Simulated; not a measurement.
# KAgSe: relaxation and properties, part 2 of 4

This session takes KAgSe and sets out to relax cell and atoms, see whether it has a gap, which orbitals make up the states near it and how charge is shared and get the carriers' masses.

DFT r2SCAN, scalar-relativistic, plane waves, PAW.

## (3) The relaxation

input.yaml

```yaml
crystal:
  lattice:
    - [4.52, 0.0, 0.0]
    - [0.0, 4.52, 0.0]
    - [0.0, 0.0, 7.59]
  atoms:
    - { symbol: K, position: [0.0, 0.5, 0.6579] }
    - { symbol: K, position: [0.5, 0.0, 0.3421] }
    - { symbol: Ag, position: [0.0, 0.0, 0.0] }
    - { symbol: Ag, position: [0.5, 0.5, 0.0] }
    - { symbol: Se, position: [0.0, 0.5, 0.2158] }
    - { symbol: Se, position: [0.5, 0.0, 0.7842] }
basis:
  ecutwfc: 500
kpoints:
  mp_grid: { grid: [6, 6, 4] }
hamiltonian:
  xc: r2scan
scf:
  occupations: { method: gaussian, width: 0.02 }
output:
  forces: true
  stress: true
  eigenvalues: true
  write_density: true
  write_potential: true
  elf: true
  volumetric_format: npy
relax:
  adjacent_minimum: "off"
  f_tol: 0.005
  max_steps: 80
  cell: { stress_tol: 0.05 }
```

The run is started by

```sh
> dft run input.yaml --threads 1 --pin off --max-ram 2560MiB --backend cpu --events-out ev --progress --plain --runs-dir out
```

Standard output:

```text
Warning: RAYON_NUM_THREADS=1 ignored (pool sized by the plan → 1); use --threads N
Engine: dft, aarch64-unknown-linux-gnu
Pseudopotentials: kind: paw
Pseudopotential: K, paw, valence charge 9, recommended cutoff 500 eV (meta_gga), K.paw
Pseudopotential: Ag, paw, valence charge 19, recommended cutoff 500 eV (meta_gga), Ag.paw
Pseudopotential: Se, paw, valence charge 16, recommended cutoff 500 eV (meta_gga), Se.paw
Functional definition: r2SCAN
  parameter k0 = 0.174
  parameter k1 = 0.065
  parameter a1 = 4.9479
  exchange = r2scan_x(k0 = k0, k1 = k1, a1 = a1)
  correlation = r2scan_c
Crystal: 6 atoms, lattice volume = 155.067 Å³
Basis set: ecut = 500 eV, 3927 PW (Γ), exchange–correlation on 144×144×240 points (64 copies of the dense FFT grid, shifted against one another)
Bands: 53, of which v1, the nominal top of the filled ones, is band 44 counted from 1 (43 counted from 0)
Symmetry: 16 space group operations
Space group: P4/nmm (ITA 129), of the structure as read, at distance tolerance 5.4e-5 Å
k-points: 30 of 144
Non-local potential: K, projectors of the file, l = 0: 3, l = 1: 2, l = 2: 2
Non-local potential: Ag, projectors of the file, l = 0: 3, l = 1: 2, l = 2: 2, l = 3: 1
Non-local potential: Se, projectors of the file, l = 0: 2, l = 1: 2, l = 2: 3, l = 3: 1
PAW form: soft (Blöchl's): semilocal exchange-correlation on the pseudo side does not see the compensation charge
PAW frozen core: K, regenerated for the run's functional (the file was generated under x = pbe(κ = 0.804, μ = 0.2195149727645171), c = pbe(β = 0.06672455060314922))
PAW frozen core: Ag, regenerated for the run's functional (the file was generated under x = pbe(κ = 0.804, μ = 0.2195149727645171), c = pbe(β = 0.06672455060314922))
PAW frozen core: Se, regenerated for the run's functional (the file was generated under x = pbe(κ = 0.804, μ = 0.2195149727645171), c = pbe(β = 0.06672455060314922))
PAW one-centre angular grid: K, 302 points (default); XC on 160 Gauss nodes
PAW one-centre angular grid: Ag, 590 points (default); XC on 160 Gauss nodes
PAW one-centre angular grid: Se, 590 points (default); XC on 160 Gauss nodes
Initial density: superposition of atomic densities (neutral atoms: chi_scale 0, normalization atom), corrected by the library's trained network
Initial wavefunctions: pseudopotential atomic-orbital guess
Functional: x = r2scan, c = r2scan; τ floored in thin density (d = 2e-4 eV/Å³)
SCF iter   1: F=—  HF=-29253.895922 eV  |F-HF|=—  |Δ(HF+E_count)|=         —  Δρ=6.83e-3  dr2=7.47e-2  dr2_τ=1.18e-2  ethr=1.77e-3  ⟨swp⟩=7.6  Hψ=5945  notcnv=0
preconditioner: auto → Resta (q_TF=auto, 2.482 Å⁻¹)  ε∞=4.1  [insulator: Δε(μ)=1.034 eV  Ē_g=11.770 eV  σ=0.020 eV  W_gap=1.00  n_scr=36 (ndim 8)  ℏωp=20.7 eV  f_vac=0.121  D(μ)=0.00/eV (n_scr^D=0)  ε∞_Penn≈4.1]
SCF iter   2: F=—  HF=-29253.912367 eV  |F-HF|=—  |Δ(HF+E_count)|=   1.64e-2  Δρ=3.16e-3  dr2=1.17e-2  dr2_τ=1.54e-3  ethr=8.49e-5  ⟨swp⟩=2.9  Hψ=2614  notcnv=0  defer=107
SCF iter   3: F=—  HF=-29253.912443 eV  |F-HF|=—  |Δ(HF+E_count)|=   7.55e-5  Δρ=1.23e-3  dr2=2.43e-3  dr2_τ=7.49e-5  ethr=1.33e-5  ⟨swp⟩=2.0  Hψ=1794  notcnv=0  defer=107
SCF iter   4: F=—  HF=-29253.912404 eV  |F-HF|=—  |Δ(HF+E_count)|=   3.89e-5  Δρ=2.65e-4  dr2=9.80e-5  dr2_τ=4.74e-6  ethr=2.76e-6  ⟨swp⟩=2.0  Hψ=2185  notcnv=0  defer=107
SCF iter   5: F=—  HF=-29253.912463 eV  |F-HF|=—  |Δ(HF+E_count)|=   5.91e-5  Δρ=4.42e-5  dr2=4.39e-6  dr2_τ=2.50e-7  ethr=1.11e-7  ⟨swp⟩=2.1  Hψ=2138  notcnv=0  defer=107
SCF iter   6: F=—  HF=-29253.912464 eV  |F-HF|=—  |Δ(HF+E_count)|=   1.30e-6  Δρ=1.33e-5  dr2=2.84e-7  dr2_τ=1.86e-8  ethr=4.99e-9  ⟨swp⟩=2.0  Hψ=2563  notcnv=0  defer=107
SCF iter   7: F=-29253.912464 eV  HF=-29253.912464 eV  |F-HF|=3.74e-8  |Δ(HF+E_count)|=   3.45e-8  Δρ=5.88e-6  dr2=8.30e-8  dr2_τ=5.22e-9  ethr=1.14e-10  ⟨swp⟩=14.5  Hψ=12542  notcnv=0
SCF 1 converged in 7 iterations: F = -29253.912464 eV  dr2 = 8.30e-8
  Residual-converged pass: ⟨swp⟩=1.0  Hψ=1719  notcnv=0  max |occ|·‖R‖ = 7.0e-9 eV (tolerance 1.0e-8 eV)  dr2=8.30e-8  dr2_τ=5.22e-9  dr2_onsite=4.07e-8  max |Δocc| = 1.1e-261
relax step   1: F+E_penalty+E_count = -29253.91246442 eV  Δ(F+E_penalty+E_count) = +0.000e0 eV  max|allowed force component| = 8.831e-2 eV/Å  Δτ_max = 0.0000 Å  P = +0.320 GPa  Ω = 155.067 Å³  (7 SCF iters, dr2 threshold 1.00e-7 eV, accepted)
Crystal: 6 atoms, lattice volume = 156.204 Å³
Basis set: ecut = 500 eV, 3951 PW (Γ), exchange–correlation on 144×144×240 points (64 copies of the dense FFT grid, shifted against one another)
Initial density: handed on by an earlier stage of this run
Initial wavefunctions: those handed on with the density
iter 1 solved again at ethr=1.52e-5 eV; its pass at ethr=3.10e-3 eV (dr2=1.34e-2 eV) is discarded
SCF iter   1: F=—  HF=-29253.891635 eV  |F-HF|=—  |Δ(HF+E_count)|=         —  Δρ=2.02e-3  dr2=1.31e-2  dr2_τ=5.69e-2  ethr=1.52e-5  ⟨swp⟩=2.0  Hψ=7123  notcnv=0
preconditioner: auto → Resta (q_TF=auto, 2.479 Å⁻¹)  ε∞=4.1  [insulator: Δε(μ)=0.968 eV  Ē_g=11.679 eV  σ=0.020 eV  W_gap=1.00  n_scr=38 (ndim 8)  ℏωp=20.6 eV  f_vac=0.123  D(μ)=0.00/eV (n_scr^D=0)  ε∞_Penn≈4.1]
SCF iter   2: F=—  HF=-29253.918023 eV  |F-HF|=—  |Δ(HF+E_count)|=   2.64e-2  Δρ=9.02e-4  dr2=2.59e-3  dr2_τ=5.57e-5  ethr=1.49e-5  ⟨swp⟩=2.1  Hψ=2644  notcnv=0
SCF iter   3: F=—  HF=-29253.917394 eV  |F-HF|=—  |Δ(HF+E_count)|=   6.29e-4  Δρ=3.33e-4  dr2=1.28e-4  dr2_τ=2.49e-5  ethr=2.95e-6  ⟨swp⟩=2.0  Hψ=2577  notcnv=0
SCF iter   4: F=—  HF=-29253.917432 eV  |F-HF|=—  |Δ(HF+E_count)|=   3.78e-5  Δρ=1.29e-4  dr2=2.48e-5  dr2_τ=1.20e-6  ethr=1.46e-7  ⟨swp⟩=2.5  Hψ=2786  notcnv=0
SCF iter   5: F=—  HF=-29253.917441 eV  |F-HF|=—  |Δ(HF+E_count)|=   9.77e-6  Δρ=3.21e-5  dr2=4.21e-6  dr2_τ=2.50e-7  ethr=2.82e-8  ⟨swp⟩=2.0  Hψ=2364  notcnv=0
SCF iter   6: F=-29253.917441 eV  HF=-29253.917441 eV  |F-HF|=3.20e-8  |Δ(HF+E_count)|=   3.85e-7  Δρ=1.18e-5  dr2=3.37e-7  dr2_τ=8.45e-9  ethr=6.82e-10  ⟨swp⟩=7.3  Hψ=10539  notcnv=0
SCF 2 converged in 6 iterations: F = -29253.917441 eV  dr2 = 3.37e-7
relax step   2: F+E_penalty+E_count = -29253.91744108 eV  Δ(F+E_penalty+E_count) = -4.977e-3 eV  max|allowed force component| = 5.351e-2 eV/Å  Δτ_max = 0.0241 Å  P = -0.073 GPa  Ω = 156.204 Å³  energy of the carried Pulay correction = -1.938e-4 eV  (6 SCF iters, dr2 threshold 6.00e-7 eV, accepted)
Crystal: 6 atoms, lattice volume = 156.529 Å³
Basis set: ecut = 500 eV, 3959 PW (Γ), exchange–correlation on 144×144×240 points (64 copies of the dense FFT grid, shifted against one another)
iter 1 solved again at ethr=1.01e-6 eV; its pass at ethr=3.10e-3 eV (dr2=8.89e-4 eV) is discarded
SCF iter   1: F=—  HF=-29253.911646 eV  |F-HF|=—  |Δ(HF+E_count)|=         —  Δρ=8.64e-4  dr2=8.97e-4  dr2_τ=1.22e-2  ethr=1.01e-6  ⟨swp⟩=3.0  Hψ=6999  notcnv=0
preconditioner: auto → Resta (q_TF=auto, 2.479 Å⁻¹)  ε∞=4.1  [insulator: Δε(μ)=0.948 eV  Ē_g=11.669 eV  σ=0.020 eV  W_gap=1.00  n_scr=38 (ndim 8)  ℏωp=20.6 eV  f_vac=0.127  D(μ)=0.00/eV (n_scr^D=0)  ε∞_Penn≈4.1]
SCF iter   2: F=—  HF=-29253.918679 eV  |F-HF|=—  |Δ(HF+E_count)|=   7.03e-3  Δρ=4.88e-4  dr2=4.23e-4  dr2_τ=5.25e-6  ethr=1.01e-6  ⟨swp⟩=2.0  Hψ=3073  notcnv=0
SCF iter   3: F=—  HF=-29253.918579 eV  |F-HF|=—  |Δ(HF+E_count)|=   1.00e-4  Δρ=1.46e-4  dr2=2.15e-5  dr2_τ=4.69e-6  ethr=4.81e-7  ⟨swp⟩=2.0  Hψ=2418  notcnv=0
SCF iter   4: F=—  HF=-29253.918614 eV  |F-HF|=—  |Δ(HF+E_count)|=   3.54e-5  Δρ=4.86e-5  dr2=3.03e-6  dr2_τ=2.66e-7  ethr=2.44e-8  ⟨swp⟩=2.0  Hψ=2364  notcnv=0
SCF iter   5: F=—  HF=-29253.918616 eV  |F-HF|=—  |Δ(HF+E_count)|=   1.67e-6  Δρ=2.26e-5  dr2=9.87e-7  dr2_τ=5.72e-8  ethr=3.44e-9  ⟨swp⟩=2.0  Hψ=2370  notcnv=0
SCF iter   6: F=-29253.918616 eV  HF=-29253.918616 eV  |F-HF|=6.48e-9  |Δ(HF+E_count)|=   9.49e-8  Δρ=6.68e-6  dr2=1.01e-7  dr2_τ=4.00e-9  ethr=2.03e-10  ⟨swp⟩=6.2  Hψ=10524  notcnv=0
SCF 3 converged in 6 iterations: F = -29253.918616 eV  dr2 = 1.01e-7
relax step   3: F+E_penalty+E_count = -29253.91861588 eV  Δ(F+E_penalty+E_count) = -1.175e-3 eV  max|allowed force component| = 7.912e-3 eV/Å  Δτ_max = 0.0123 Å  P = -0.014 GPa  Ω = 156.529 Å³  energy of the carried Pulay correction = -2.490e-4 eV  (6 SCF iters, dr2 threshold 1.79e-7 eV, accepted)
[... 11 lines left out ...]
relax step   4: F+E_penalty+E_count = -29253.91876170 eV  Δ(F+E_penalty+E_count) = -1.458e-4 eV  max|allowed force component| = 6.575e-3 eV/Å  Δτ_max = 0.0020 Å  P = +0.013 GPa  Ω = 156.339 Å³  energy of the carried Pulay correction = -2.168e-4 eV  (6 SCF iters, dr2 threshold 3.91e-9 eV, accepted)
[... 11 lines left out ...]
relax step   5: F+E_penalty+E_count = -29253.91880563 eV  Δ(F+E_penalty+E_count) = -4.392e-5 eV  max|allowed force component| = 1.234e-3 eV/Å  Δτ_max = 0.0036 Å  P = -0.004 GPa  Ω = 156.343 Å³  energy of the carried Pulay correction = -2.175e-4 eV  (6 SCF iters, dr2 threshold 2.70e-9 eV, accepted)
Initial wavefunctions: pseudopotential atomic-orbital guess (no wavefunctions were taken with the density)
iter 1 solved again at ethr=3.58e-8 eV; its pass at ethr=3.10e-3 eV (dr2=3.15e-5 eV) is discarded
SCF iter   1: F=—  HF=-29253.918907 eV  |F-HF|=—  |Δ(HF+E_count)|=         —  Δρ=9.06e-5  dr2=3.15e-7  dr2_τ=9.14e-7  ethr=3.58e-8  ⟨swp⟩=3.4  Hψ=10819  notcnv=0
preconditioner: auto → Resta (q_TF=auto, 2.479 Å⁻¹)  ε∞=4.1  [insulator: Δε(μ)=0.940 eV  Ē_g=11.673 eV  σ=0.020 eV  W_gap=1.00  n_scr=38 (ndim 8)  ℏωp=20.6 eV  f_vac=0.126  D(μ)=0.00/eV (n_scr^D=0)  ε∞_Penn≈4.1]
SCF iter   2: F=—  HF=-29253.919036 eV  |F-HF|=—  |Δ(HF+E_count)|=   1.29e-4  Δρ=4.57e-5  dr2=7.97e-8  dr2_τ=1.58e-6  ethr=3.58e-10  ⟨swp⟩=2.0  Hψ=2370  notcnv=0
SCF iter   3: F=—  HF=-29253.919052 eV  |F-HF|=—  |Δ(HF+E_count)|=   1.57e-5  Δρ=2.37e-6  dr2=3.25e-9  dr2_τ=2.84e-9  ethr=9.06e-11  ⟨swp⟩=2.0  Hψ=2370  notcnv=0
SCF iter   4: F=—  HF=-29253.919052 eV  |F-HF|=—  |Δ(HF+E_count)|=   2.14e-8  Δρ=4.66e-7  dr2=1.44e-10  dr2_τ=5.49e-11  ethr=3.70e-12  ⟨swp⟩=2.0  Hψ=2850  notcnv=0
SCF iter   5: F=-29253.919052 eV  HF=-29253.919052 eV  |F-HF|=7.28e-12  |Δ(HF+E_count)|=  7.28e-11  Δρ=8.08e-8  dr2=1.12e-11  dr2_τ=3.41e-12  ethr=1.00e-12  ⟨swp⟩=6.3  Hψ=7238  notcnv=0
SCF 6 converged in 5 iterations: F = -29253.919052 eV  dr2 = 1.12e-11
relax step   6: F+E_penalty+E_count = -29253.91905192 eV  Δ(F+E_penalty+E_count) = -2.463e-4 eV  max|allowed force component| = 1.270e-3 eV/Å  Δτ_max = 0.0000 Å  P = -0.002 GPa  Ω = 156.343 Å³  stress off target by 3.34e-3 GPa  SCF on the basis re-selected at this cell (its energy is not comparable with the rows above)  (5 SCF iters)
basis re-selected at this cell: Δ(F+E_penalty+E_count) = -2.463e-4 eV, ΔP = +0.001 GPa vs the last step (what re-selecting the basis moved, of the pressure what is left beyond the Pulay correction that the steps carried, after the strain that the cell walked since its last selection, with what the two solves' SCF thresholds leave and, on support functions, any second-order correction that the steps lacked; it is no measure of the basis error at this ecutwfc). This SCF's stress stands 3.34e-3 GPa from its target on what of the cell is left free (relax.cell.stress_tol is 5.00e-2 GPa) and its largest allowed force component is 1.27e-3 eV/Å (relax.f_tol is 5.00e-3 eV/Å): within both
SCF converged after 5 iterations
Free energy (F): -29253.919052 eV
Harris-Foulkes:  -29253.919052 eV  (|F-HF|=7.28e-12)
Internal energy: -29253.919052 eV  (E = F + TS)
E sigma→0 (E₀):  -29253.919052 eV
Fermi energy:    8.191223 eV
--- Per-component energies (eV) ---
  E_band       = -1751.751165
  E_kinetic    = 1804.613813
  E_local      = -14870.261779  (includes V_loc(G=0)·N_el)
  E_nonlocal   = -998.096301
  E_hartree    = 6924.440195
  E_xc         = -820.878699
  E_vxc        = -1108.871260  (∫ρ·V_xc dr)
  E_paw        = -13275.246905  (= ΣΔE_a)
  E_vpaw       = -498.303510  (= ΣTr[D̂ρ^β])
  E_aug_tail   = -0.000298  (compensation charges beyond the density's cutoff)
  E_vtau       = 70.287536  (kinetic-family band-sum trace: ∫τ·v_τ [+ j·A + Jᵃ·Aᵃ] dr)
  E_ewald      = -8013.548546
  E_core_change = -4.940532  (= ΣΔE_core)
  E_smearing   = -0.000000  (= −TS)
  E_closure    = -0.000000  (closes the sum)
  Σ components = -29253.919052   (vs F -29253.919052, Δ=0.00e0)
--- Forces (eV/Å), atoms counted from 1 ---
  atom   1  K     -0.00000000     0.00000000     0.00127013
  atom   2  K      0.00000000     0.00000000    -0.00127013
  atom   3  Ag     0.00000000     0.00000000     0.00000000
  atom   4  Ag    -0.00000000     0.00000000    -0.00000000
  atom   5  Se     0.00000000     0.00000000    -0.00024065
  atom   6  Se    -0.00000000     0.00000000     0.00024065
  max |Σ_I F_I| component: 2.17e-19 eV/Å
--- Stress (GPa, compression-positive) ---
       -0.003338       0.000000      -0.000000
        0.000000      -0.003338       0.000000
       -0.000000       0.000000      -0.000501
  P = ⅓ Tr σ = -0.0024 GPa (-0.024 kbar)
--- Band table (eV; the first three rows and the last of 30) ---
  k-point 0: bands = ["-85.5624", "-85.5598", "-48.2246", "-48.2246", "-48.2181", "-48.2137", "-48.2003", "-48.2003", "-39.7358", "-39.7358", "-39.7304", "-39.7304", "-39.7304", "-39.7304", "-39.7094", "-39.7093", "-39.7093", "-39.7093", "-23.6307", "-23.6106", "-6.4745", "-6.4199", "-6.3914", "-6.3914", "-6.3167", "-6.3167", "-4.8792", "-4.5551", "3.0466", "3.1994", "3.3250", "3.3250", "3.5076", "4.2143", "4.2143", "4.5312", "4.8389", "5.1250", "5.2769", "6.3205", "6.3205", "7.1187", "7.7212", "7.7212", "8.6609", "10.8160", "11.6934", "12.1596", "12.9629", "12.9629", "13.3797", "14.1631", "14.8024"]
  k-point 1: bands = ["-85.5624", "-85.5598", "-48.2246", "-48.2246", "-48.2181", "-48.2137", "-48.2003", "-48.2003", "-39.7358", "-39.7358", "-39.7304", "-39.7304", "-39.7304", "-39.7304", "-39.7094", "-39.7093", "-39.7093", "-39.7093", "-23.6306", "-23.6107", "-6.4740", "-6.4362", "-6.3918", "-6.3918", "-6.3162", "-6.3162", "-4.8215", "-4.5866", "3.0386", "3.1496", "3.3289", "3.3289", "3.5076", "4.2149", "4.2149", "4.5331", "4.8389", "5.1191", "5.2769", "6.3072", "6.3072", "6.9206", "7.7085", "7.7085", "9.2452", "10.9191", "11.4746", "11.7735", "13.2034", "13.2801", "13.2801", "14.7574", "14.8731"]
  k-point 2: bands = ["-85.5624", "-85.5598", "-48.2246", "-48.2246", "-48.2181", "-48.2137", "-48.2003", "-48.2003", "-39.7358", "-39.7358", "-39.7304", "-39.7304", "-39.7304", "-39.7304", "-39.7094", "-39.7093", "-39.7093", "-39.7093", "-23.6305", "-23.6108", "-6.4691", "-6.4565", "-6.3922", "-6.3922", "-6.3158", "-6.3158", "-4.7304", "-4.6519", "3.0560", "3.0750", "3.3328", "3.3328", "3.5076", "4.2156", "4.2156", "4.5349", "4.8389", "5.1088", "5.2769", "6.2939", "6.2939", "6.7965", "7.6961", "7.6961", "9.9991", "10.9544", "11.1941", "11.2966", "13.1867", "14.0004", "14.0004", "14.3333", "14.3333"]
  k-point 29: bands = ["-85.5611", "-85.5611", "-48.2269", "-48.2269", "-48.2159", "-48.2159", "-48.1983", "-48.1983", "-39.7357", "-39.7357", "-39.7305", "-39.7305", "-39.7304", "-39.7304", "-39.7093", "-39.7093", "-39.7093", "-39.7093", "-23.6152", "-23.6152", "-6.4709", "-6.4709", "-6.4117", "-6.4117", "-6.3636", "-6.3636", "-4.5463", "-4.5463", "3.2085", "3.2085", "3.9652", "3.9652", "4.0468", "4.0468", "4.0628", "4.0628", "4.6128", "4.6128", "5.6357", "5.6357", "5.8551", "5.8551", "5.9676", "5.9676", "11.8311", "11.8311", "12.3108", "12.3108", "12.4445", "12.4445", "14.3828", "14.3828", "16.2377"]
--- Relaxed structure (5 steps of the walk, 5 accepted, 1 SCFs on fresh bases) ---
  F+E_penalty+E_count = -29253.91905192 eV   max|allowed force component| = 1.270e-3 eV/Å   (the final SCF, on the basis selected at the relaxed cell)
  cell:  # Å, volume = 156.3434 Å³
    - [4.508610041783029, 0.0, 0.0]
    - [-8.101697862199656e-35, 4.508610041783029, 0.0]
    - [0.0, 0.0, 7.6912035941501316]
  atoms:
    - { symbol: K, position: [5.2151725770994704e-36, 0.5, 0.6617445095638982] }
    - { symbol: K, position: [0.5, -8.322083899626815e-37, 0.3382554904361021] }
    - { symbol: Ag, position: [-1.1096111866169083e-37, 4.993250339776089e-37, 1.6665382537107e-20] }
    - { symbol: Ag, position: [0.5, 0.5, 1.6665382537107e-20] }
    - { symbol: Se, position: [-2.4411446105571975e-36, 0.5, 0.2171072585998387] }
    - { symbol: Se, position: [0.5, 3.3288335598507254e-37, 0.7828927414001616] }
```

Wall time 2.9 min (1 thread of Arm Neoverse V2, shared host); peak memory 0.89 GiB.

The steps of the relaxation:

```
step  E - E(step 1) (eV/cell)  largest force component (eV/Å)  pressure (GPa)  volume (Å³)
   1                   0.0000                          0.0883            0.32       155.07
   2                  -0.0050                          0.0535           -0.07       156.20
   3                  -0.0062                          0.0079           -0.01       156.53
   4                  -0.0063                          0.0066            0.01       156.34
   5                  -0.0063                          0.0012            0.00       156.34
   6                  -0.0066                          0.0013            0.00       156.34
```

Step 1 is the start. Step 6 repeats the geometry before it on a plane-wave basis chosen anew for that cell, so its energy need not be comparable with the rows above.

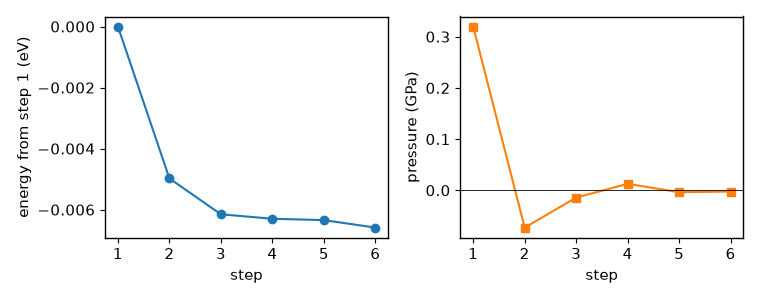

Energy and pressure along the relaxation.

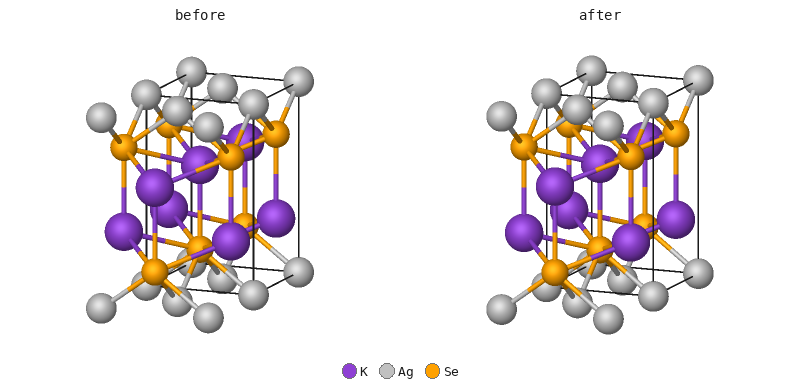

The structure before (left) and after (right) the relaxation, drawn at the same scale.

|  | before | after | change |
| --- | --- | --- | --- |
| a (Å) | 4.520 | 4.509 | -0.3 % |
| b (Å) | 4.520 | 4.509 | -0.3 % |
| c (Å) | 7.590 | 7.691 | +1.3 % |
| volume (Å³/atom) | 25.84 | 26.06 | +0.8 % |
| shortest distance (Å) | 2.791 | 2.805 | +0.5 % |
| space group (0.01 Å) | P4/nmm | P4/nmm | same |

Forces and stress were held to the start's 16 operations: a distortion of lower symmetry was not tested.

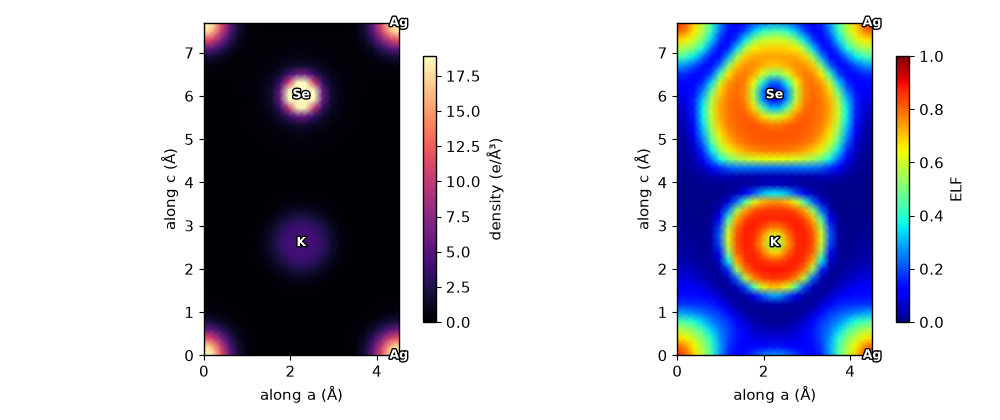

Density (left) and ELF (right) in a lattice plane of the grid's cell (edges 4.51 and 7.69 Å, at 0.000 of the third edge), which holds K and Ag and Se. Only atoms in the plane are labelled; the density scale stops at 18.91 e/Å³. Both are smooth fields of the valence electrons: close to the nuclei they are not physical.

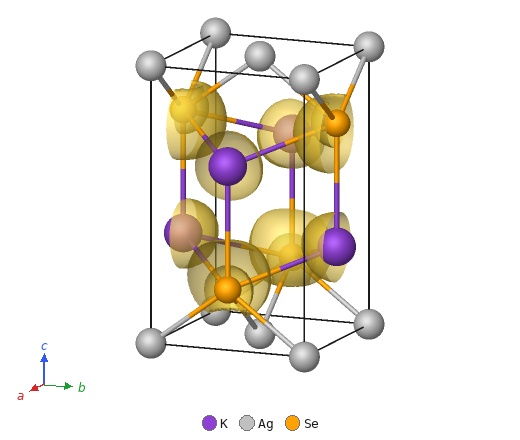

Surface of ELF = 0.76, drawn in one cell.

Maxima of ELF outside the ion cores: 0.82 beside Se, off the lines to its neighbours, 0.9 Å from Se.

(Continued in part 3 of 4.)
